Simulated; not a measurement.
**What a change does: single-point calculation on Ge**

System: Ge (24 atoms in the cell).
Method of run A: DFT PBEsol, scalar-relativistic, plane waves, PAW, no spin polarisation.

The structure derives from a Materials Project entry. Text and figures count atoms from 1; the logs count them from 0 in places.

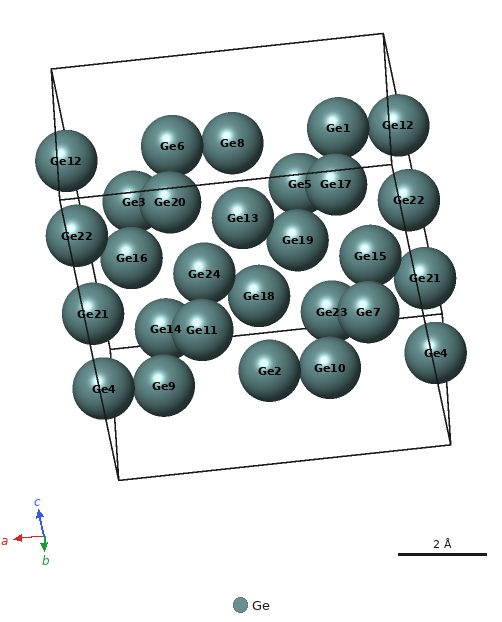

The structure as given in the input (spheres-only view of the cell of the calculation, seen at an oblique angle; atoms are numbered from 1 in the order of the input).

### The input, run A
```yaml
crystal:
  lattice:
    - [0.0, -5.7141090057, 5.1870250377]
    - [4.9713426905, 2.8570545029, 5.1870250377]
    - [-4.9713426905, 2.8570545029, 5.1870250377]
  atoms:
    - { symbol: Ge, position: [0.1666666667, 0.443260861, 0.8900724723] }
    - { symbol: Ge, position: [0.5, 0.7765941943, 0.2234058057] }
    - { symbol: Ge, position: [0.8333333333, 0.1099275277, 0.556739139] }
    - { symbol: Ge, position: [0.0, 0.7765941943, 0.2234058057] }
    - { symbol: Ge, position: [0.3333333333, 0.1099275277, 0.556739139] }
    - { symbol: Ge, position: [0.6666666667, 0.443260861, 0.8900724723] }
    - { symbol: Ge, position: [0.1666666667, 0.8900724723, 0.443260861] }
    - { symbol: Ge, position: [0.5, 0.2234058057, 0.7765941943] }
    - { symbol: Ge, position: [0.8333333333, 0.556739139, 0.1099275277] }
    - { symbol: Ge, position: [0.3333333333, 0.556739139, 0.1099275277] }
    - { symbol: Ge, position: [0.6666666667, 0.8900724723, 0.443260861] }
    - { symbol: Ge, position: [0.0, 0.2234058057, 0.7765941943] }
    - { symbol: Ge, position: [0.4851532461, 0.7574146156, 0.7574146156] }
    - { symbol: Ge, position: [0.8184865795, 0.0907479489, 0.0907479489] }
    - { symbol: Ge, position: [0.1518199128, 0.4240812823, 0.4240812823] }
    - { symbol: Ge, position: [0.8481800872, 0.5759187177, 0.5759187177] }
    - { symbol: Ge, position: [0.1815134205, 0.9092520511, 0.9092520511] }
    - { symbol: Ge, position: [0.5148467539, 0.2425853844, 0.2425853844] }
    - { symbol: Ge, position: [0.3481684054, 0.5759070359, 0.5759070359] }
    - { symbol: Ge, position: [0.6815017387, 0.9092403693, 0.9092403693] }
    - { symbol: Ge, position: [0.0148350721, 0.2425737026, 0.2425737026] }
    - { symbol: Ge, position: [0.9851649279, 0.7574262974, 0.7574262974] }
    - { symbol: Ge, position: [0.3184982613, 0.0907596307, 0.0907596307] }
    - { symbol: Ge, position: [0.6518315946, 0.4240929641, 0.4240929641] }
basis:
  ecutwfc: 420
kpoints:
  mp_grid: { grid: [2, 2, 2], shift: [0.5, 0.5, 0.5] }
hamiltonian:
  xc: pbesol
scf:
  occupations: { method: fermi_dirac, width: 0.0517 }
output:
  forces: true
  stress: true
  eigenvalues: true
```

Command:
```bash
dft run input.yaml --threads 4 --pin off --max-ram 9216MiB --backend cpu --events-out ev --progress --plain --runs-dir out
```

Hardware: 4 threads of AMD EPYC (Zen 4), 16 GiB of memory available, shared host.

### Output, shortened to warnings, some set-up lines, iterations and results (run A)
```
Warning: at least one further symmetry operation maps every atom of the structure, as the run holds it, onto an atom to within 2.02e-5 (fractional), and is not used: no operation is sought that the atoms, as the run holds them, miss by more than 2.00e-5, twice crystal.symmetry.tolerance (1.0e-5). The run uses 12 unitary operations. The run imposes no operation that its atoms and lattice do not …
Basis set: ecut = 420 eV, 8599 PW (Γ), exchange–correlation on 108×108×108 points (8 copies of the dense FFT grid, shifted against one another)
Symmetry: 12 space group operations
k-points: 3 of 8
Initial density: superposition of atomic densities (neutral atoms: chi_scale 0, normalization atom), corrected by the library's trained network
[...]
SCF iter   1: F=—  HF=-102079.684566 eV  |F-HF|=—  |Δ(HF+E_count)|=         —  Δρ=2.19e-3  dr2=2.39e-2  ethr=1.77e-3  ⟨swp⟩=6.0  Hψ=2160  notcnv=0  defer=1
SCF iter   2: F=—  HF=-102079.662039 eV  |F-HF|=—  |Δ(HF+E_count)|=   2.25e-2  Δρ=1.09e-3  dr2=5.41e-3  ethr=7.12e-6  ⟨swp⟩=2.0  Hψ=1197  notcnv=0  defer=5
SCF iter   3: F=—  HF=-102079.661169 eV  |F-HF|=—  |Δ(HF+E_count)|=   8.70e-4  Δρ=4.71e-4  dr2=9.87e-4  ethr=1.61e-6  ⟨swp⟩=2.0  Hψ=637  notcnv=0  defer=1
SCF iter   4: F=—  HF=-102079.661046 eV  |F-HF|=—  |Δ(HF+E_count)|=   1.23e-4  Δρ=6.69e-5  dr2=1.79e-5  ethr=2.94e-7  ⟨swp⟩=2.0  Hψ=696  notcnv=0  defer=1
SCF iter   5: F=—  HF=-102079.661398 eV  |F-HF|=—  |Δ(HF+E_count)|=   3.52e-4  Δρ=2.26e-5  dr2=2.23e-6  ethr=5.32e-9  ⟨swp⟩=2.0  Hψ=1057  notcnv=0  defer=1
SCF iter   6: F=—  HF=-102079.661396 eV  |F-HF|=—  |Δ(HF+E_count)|=   1.62e-6  Δρ=8.16e-6  dr2=2.54e-7  ethr=6.65e-10  ⟨swp⟩=2.0  Hψ=1069  notcnv=0  defer=1
SCF iter   7: F=-102079.661396 eV  HF=-102079.661396 eV  |F-HF|=4.18e-9  |Δ(HF+E_count)|=   1.02e-9  Δρ=2.31e-6  dr2=1.85e-8  ethr=2.98e-11  ⟨swp⟩=7.3  Hψ=1934  notcnv=0
SCF 1 converged in 7 iterations: F = -102079.661396 eV  dr2 = 1.85e-8
SCF converged after 7 iterations
Free energy (F): -102079.661396 eV
Harris-Foulkes:  -102079.661396 eV  (|F-HF|=4.18e-9)
Internal energy: -102079.592204 eV  (E = F + TS)
E sigma→0 (E₀):  -102079.626800 eV
Entropy (-TS):   -0.069192 eV (-2.883 meV/atom)
Fermi energy:    11.484682 eV
--- Per-component energies (eV) ---
  E_band       = -2681.569961
  E_kinetic    = 2667.758298
  E_local      = -51416.592649  (includes V_loc(G=0)·N_el)
  E_nonlocal   = 10040.244299
  E_hartree    = 22511.819611
  E_xc         = -1805.091266
  E_vxc        = -1559.954698  (∫ρ·V_xc dr)
  E_paw        = -47454.821289  (= ΣΔE_a)
  E_vpaw       = -7436.663100  (= ΣTr[D̂ρ^β])
  E_aug_tail   = 0.006830  (compensation charges beyond the density's cutoff)
  E_ewald      = -36644.946507
  E_core_change = 22.030469  (= ΣΔE_core)
  E_smearing   = -0.069192  (= −TS)
  E_closure    = -0.000000  (closes the sum)
  Σ components = -102079.661396   (vs F -102079.661396, Δ=0.00e0)
--- Forces (eV/Å), atoms counted from 1 ---
  atom   1  Ge     0.20890368     0.00000000    -0.00000000
  atom   2  Ge     0.20890368     0.00000000    -0.00000000
  atom   3  Ge     0.20890368     0.00000000    -0.00000000
  atom   4  Ge     0.20890745    -0.00000000     0.00000000
  atom   5  Ge     0.20890745     0.00000000    -0.00000000
  atom   6  Ge     0.20890745     0.00000000     0.00000000
  atom   7  Ge    -0.20890368     0.00000000     0.00000000
  atom   8  Ge    -0.20890368    -0.00000000    -0.00000000
  atom   9  Ge    -0.20890368    -0.00000000    -0.00000000
  atom  10  Ge    -0.20890745     0.00000000    -0.00000000
  atom  11  Ge    -0.20890745    -0.00000000     0.00000000
  atom  12  Ge    -0.20890745     0.00000000     0.00000000
  atom  13  Ge    -0.00000000     0.01392891     0.09478117
  atom  14  Ge     0.00000000     0.01392891     0.09478117
  atom  15  Ge     0.00000000     0.01392891     0.09478117
  atom  16  Ge     0.00000000    -0.01392891    -0.09478117
  atom  17  Ge    -0.00000000    -0.01392891    -0.09478117
  atom  18  Ge    -0.00000000    -0.01392891    -0.09478117
  atom  19  Ge     0.00000000    -0.01392777    -0.09458070
  atom  20  Ge     0.00000000    -0.01392777    -0.09458070
  atom  21  Ge     0.00000000    -0.01392777    -0.09458070
  atom  22  Ge     0.00000000     0.01392777     0.09458070
  atom  23  Ge    -0.00000000     0.01392777     0.09458070
  atom  24  Ge    -0.00000000     0.01392777     0.09458070
  max |Σ_I F_I| component: 5.55e-17 eV/Å
--- Stress (GPa, compression-positive) ---
       -0.980287       0.000000       0.000000
        0.000000      -2.887303      -0.083300
        0.000000      -0.083300       0.589489
  P = ⅓ Tr σ = -1.0927 GPa (-10.927 kbar)
```

For run B the input was changed thus:
```diff
-  occupations: { method: fermi_dirac, width: 0.0517 }
+  occupations: { method: fermi_dirac, width: 0.2327 }
```

What does this change do to the results?

The energy of run B (smearing taken to zero) is 1.9 meV per atom higher, which measures how much it depends on this numerical setting. The pressure goes from −1.09 to −0.15 GPa. The largest force goes from 0.209 to 0.105 eV/Å. The free energy holds the term −TS of the smearing, so it falls as the width grows. The SCF takes 8 iterations against 7.

### Output, shortened to warnings, some set-up lines, iterations and results (run B)
```
Warning: at least one further symmetry operation maps every atom of the structure, as the run holds it, onto an atom to within 2.02e-5 (fractional), and is not used: no operation is sought that the atoms, as the run holds them, miss by more than 2.00e-5, twice crystal.symmetry.tolerance (1.0e-5). The run uses 12 unitary operations. The run imposes no operation that its atoms and lattice do not …
Basis set: ecut = 420 eV, 8599 PW (Γ), exchange–correlation on 108×108×108 points (8 copies of the dense FFT grid, shifted against one another)
Symmetry: 12 space group operations
k-points: 3 of 8
Initial density: superposition of atomic densities (neutral atoms: chi_scale 0, normalization atom), corrected by the library's trained network
[...]
SCF iter   1: F=—  HF=-102080.452948 eV  |F-HF|=—  |Δ(HF+E_count)|=         —  Δρ=1.99e-3  dr2=1.59e-2  ethr=1.77e-3  ⟨swp⟩=5.0  Hψ=2181  notcnv=0
SCF iter   2: F=—  HF=-102080.435286 eV  |F-HF|=—  |Δ(HF+E_count)|=   1.77e-2  Δρ=1.14e-3  dr2=6.01e-3  ethr=4.72e-6  ⟨swp⟩=2.0  Hψ=1092  notcnv=0
SCF iter   3: F=—  HF=-102080.434485 eV  |F-HF|=—  |Δ(HF+E_count)|=   8.01e-4  Δρ=5.24e-4  dr2=1.44e-3  ethr=1.79e-6  ⟨swp⟩=1.0  Hψ=635  notcnv=0
SCF iter   4: F=—  HF=-102080.434253 eV  |F-HF|=—  |Δ(HF+E_count)|=   2.31e-4  Δρ=8.91e-5  dr2=3.70e-5  ethr=4.28e-7  ⟨swp⟩=2.3  Hψ=932  notcnv=0
SCF iter   5: F=—  HF=-102080.434596 eV  |F-HF|=—  |Δ(HF+E_count)|=   3.42e-4  Δρ=5.10e-5  dr2=7.57e-6  ethr=1.10e-8  ⟨swp⟩=2.0  Hψ=1143  notcnv=0
SCF iter   6: F=—  HF=-102080.434589 eV  |F-HF|=—  |Δ(HF+E_count)|=   6.67e-6  Δρ=1.83e-5  dr2=8.68e-7  ethr=2.25e-9  ⟨swp⟩=2.0  Hψ=1139  notcnv=0
SCF iter   7: F=—  HF=-102080.434589 eV  |F-HF|=—  |Δ(HF+E_count)|=   4.78e-7  Δρ=6.28e-6  dr2=1.09e-7  ethr=2.58e-10  ⟨swp⟩=2.0  Hψ=1141  notcnv=0
SCF iter   8: F=-102080.434589 eV  HF=-102080.434589 eV  |F-HF|=9.46e-9  |Δ(HF+E_count)|=   5.75e-8  Δρ=1.76e-6  dr2=1.02e-8  ethr=2.98e-11  ⟨swp⟩=4.7  Hψ=1796  notcnv=0
SCF 1 converged in 8 iterations: F = -102080.434589 eV  dr2 = 1.02e-8
SCF converged after 8 iterations
Free energy (F): -102080.434589 eV
Harris-Foulkes:  -102080.434589 eV  (|F-HF|=9.46e-9)
Internal energy: -102078.729538 eV  (E = F + TS)
E sigma→0 (E₀):  -102079.582063 eV
Entropy (-TS):   -1.705050 eV (-71.044 meV/atom)
Fermi energy:    11.360344 eV
--- Per-component energies (eV) ---
  E_band       = -2677.356750
  E_kinetic    = 2669.618290
  E_local      = -51418.077463  (includes V_loc(G=0)·N_el)
  E_nonlocal   = 10037.639496
  E_hartree    = 22512.198016
  E_xc         = -1806.211964
  E_vxc        = -1561.209719  (∫ρ·V_xc dr)
  E_paw        = -47450.986704  (= ΣΔE_a)
  E_vpaw       = -7429.747583  (= ΣTr[D̂ρ^β])
  E_aug_tail   = 0.006828  (compensation charges beyond the density's cutoff)
  E_ewald      = -36644.946507
  E_core_change = 22.030469  (= ΣΔE_core)
  E_smearing   = -1.705050  (= −TS)
  E_closure    = -0.000000  (closes the sum)
  Σ components = -102080.434589   (vs F -102080.434589, Δ=0.00e0)
--- Forces (eV/Å), atoms counted from 1 ---
  atom   1  Ge     0.10518348     0.00000000     0.00000000
  atom   2  Ge     0.10518348     0.00000000    -0.00000000
  atom   3  Ge     0.10518348     0.00000000     0.00000000
  atom   4  Ge     0.10518399     0.00000000    -0.00000000
  atom   5  Ge     0.10518399     0.00000000     0.00000000
  atom   6  Ge     0.10518399     0.00000000    -0.00000000
  atom   7  Ge    -0.10518348     0.00000000    -0.00000000
  atom   8  Ge    -0.10518348     0.00000000     0.00000000
  atom   9  Ge    -0.10518348     0.00000000    -0.00000000
  atom  10  Ge    -0.10518399    -0.00000000    -0.00000000
  atom  11  Ge    -0.10518399     0.00000000     0.00000000
  atom  12  Ge    -0.10518399    -0.00000000     0.00000000
  atom  13  Ge    -0.00000000     0.04208227     0.08631502
  atom  14  Ge    -0.00000000     0.04208227     0.08631502
  atom  15  Ge     0.00000000     0.04208227     0.08631502
  atom  16  Ge    -0.00000000    -0.04208227    -0.08631502
  atom  17  Ge     0.00000000    -0.04208227    -0.08631502
  atom  18  Ge    -0.00000000    -0.04208227    -0.08631502
  atom  19  Ge     0.00000000    -0.04207909    -0.08612539
  atom  20  Ge    -0.00000000    -0.04207909    -0.08612539
  atom  21  Ge     0.00000000    -0.04207909    -0.08612539
  atom  22  Ge     0.00000000     0.04207909     0.08612539
  atom  23  Ge     0.00000000     0.04207909     0.08612539
  atom  24  Ge     0.00000000     0.04207909     0.08612539
  max |Σ_I F_I| component: 1.06e-16 eV/Å
--- Stress (GPa, compression-positive) ---
       -0.716711       0.000000       0.000000
       -0.000000      -1.227100       0.095762
       -0.000000       0.095762       1.488882
  P = ⅓ Tr σ = -0.1516 GPa (-1.516 kbar)
```

### The two runs side by side

| quantity | run A | run B |
| --- | --- | --- |
| outcome | converged | converged |
| free energy per atom (eV) | −4253.3192 | −4253.3514 |
| energy per atom, smearing taken to zero (eV) | −4253.3178 | −4253.3159 |
| gap on the mesh (eV) | 0.00 | 0.00 |
| pressure (GPa) | −1.09 | −0.15 |
| largest force (eV/Å) | 0.209 | 0.105 |
| SCF iterations | 7 | 8 |
| irreducible k-points | 3 | 3 |
| plane waves at Γ | 8599 | 8599 |
| wall time (shared host) | 3 s | 3.4 s |
